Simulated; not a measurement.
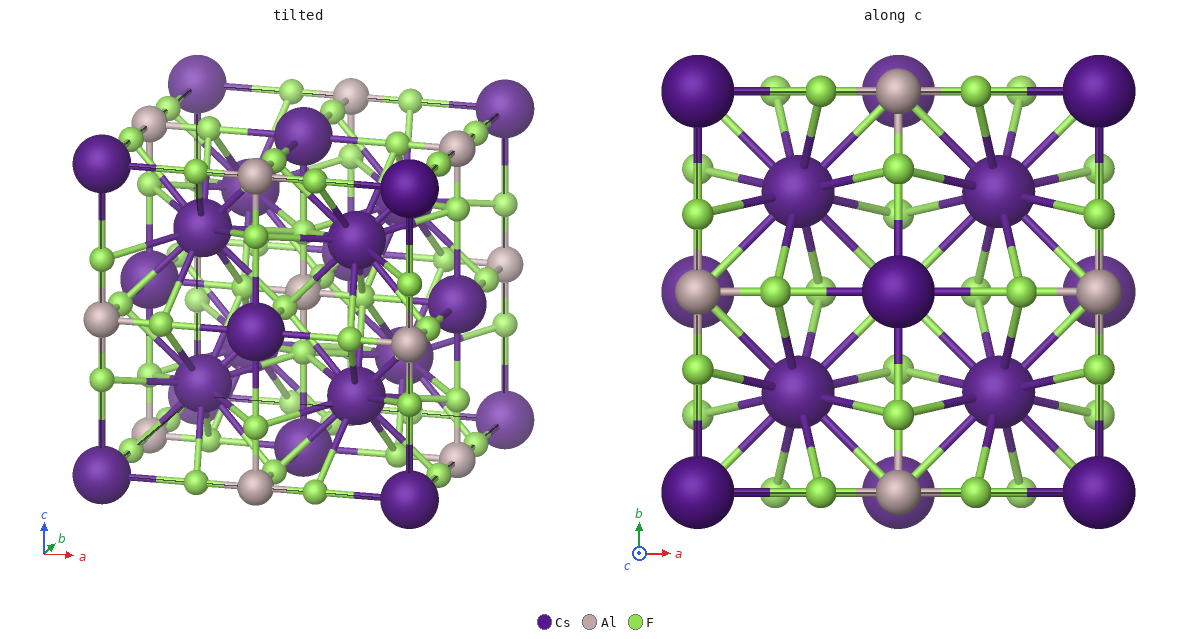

A ball-and-stick rendering, viewed slightly off an axis and along the c axis. The edges of the conventional unit cell are marked. Cell: a = 9.39 Å, b = 9.39 Å, c = 9.39 Å, α = 90.00°, β = 90.00°, γ = 90.00°.

The geometry is that of a structure as deposited in the Crystallography Open Database, scaled to 102.0 % of the listed volume, without relaxation. The program was used for an electronic-structure calculation on it.

Q: What can be read from this drawing?

A: The compound is Cs3AlF6. The structure has Fm-3m (No. 225) symmetry and a face-centred cubic lattice. Cell content 12 Cs, 4 Al, 24 F; Z = 4. Each Al has six F in an octahedral arrangement at about 1.8 Å. The F atoms are each bonded to five Cs and one Al in a distorted octahedral arrangement (about 2.9 to 3.4 Å to Cs, 1.8 Å to Al). Cs takes two kinds of site: 8c with twelve F at about 3.4 Å; 4a with six F in an octahedral arrangement at about 2.9 Å. With all bonds counted the structure is a three-dimensional framework. Leaving out the bonds to Cs, what remains is separate AlF6 groups.

Results below were computed with DFT, PAW plane waves, PBE; the settings were wavefunction cutoff 420 eV, k-points about 0.23 Å⁻¹ apart, Fermi-Dirac smearing of 0.1 eV, no spin polarisation.

Q: Metal or not?

A: An insulator at this level, with a gap of 6.24 eV on the k-mesh.

Q: How charged are the atoms, by the Bader scheme?

A: Cs +0.91 e; Al +2.60 e; F -0.89 e.

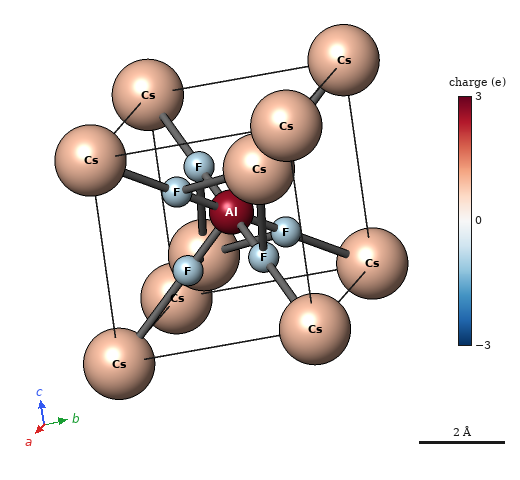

The atoms coloured by those charges. The run's cell of 10 atoms is drawn, so axes and origin can differ from the first picture.

Q: Is the structure in equilibrium?

A: No. The largest force is 0.60 eV/Å, on F. The pressure is 1.5 GPa, so the cell would expand.

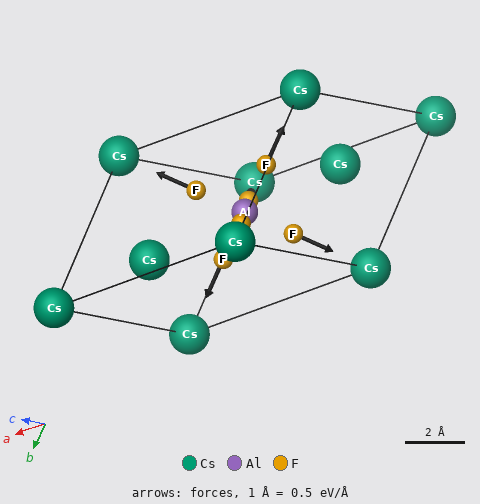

The forces as arrows. The run's cell of 10 atoms is drawn, so axes and origin can differ from the first picture.

Cost: the run behind this (10 atoms in its input) took 82 s of wall time on one thread (processor not recorded). The program was a development build.
